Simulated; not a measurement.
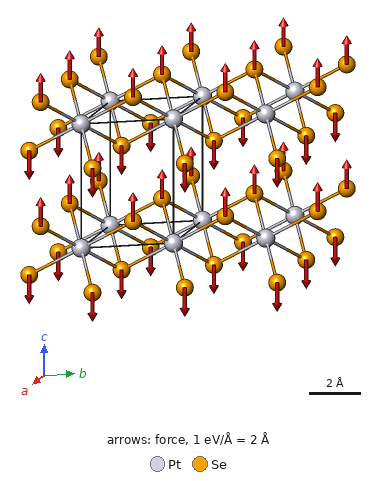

Starting geometry of crystalline PtSe₂ (set up in P-3m1) (coarse preliminary run) with the computed forces as red arrows. A ball-and-stick model of the cell of the calculation, repeated 1 × 2 × 1 with one cell outlined, seen slightly off an axis.

These are results of an electronic-structure code, DFT PBE+D3(BJ), scalar-relativistic, plane waves, PAW, not measurements. Set-up: plane-wave cutoff 420 eV; k-point mesh 6 × 6 × 4; occupations gaussian; smearing width 0.1 eV; no spin polarisation; cell and atoms relaxed; force threshold 0.05 eV/Å; at most 80 steps.

What follows when this structure is relaxed?

Answer. It isn't relaxed: the largest force vector, on Se atoms, is 0.60 eV/Å. The atoms end up moving mostly along the starting forces (cosine between the two patterns 1.00). After 3 accepted moves (4 points after the start) the energy has fallen by 16.6 meV per atom. The largest force component goes from 0.6 to 0.0069 eV/Å. The pressure goes from 3.49 to −0.03 GPa. At 1 point the geometry stayed and the basis and grid were re-selected for the new cell (energy shift of 0.1 meV per atom at most each time). The largest moves relative to the cell, 0.070 Å, are those of Se atoms. Pt stays in place. The drawn cell changes as follows: a = b 3.724 → 3.764 Å (+1.1 %), c 5.062 → 4.865 Å (−3.9 %); the volume changes by −1.8 %. Some distances before and after: Pt–Se 2.495 → 2.526 Å. The space group stays P-3m1 (No. 164). Cost: 34 s on 1 thread of Intel(R) Xeon(R) Processor @ 2.50GHz (Skylake/Cascade Lake), on a shared host, peak memory 0.39 GiB.
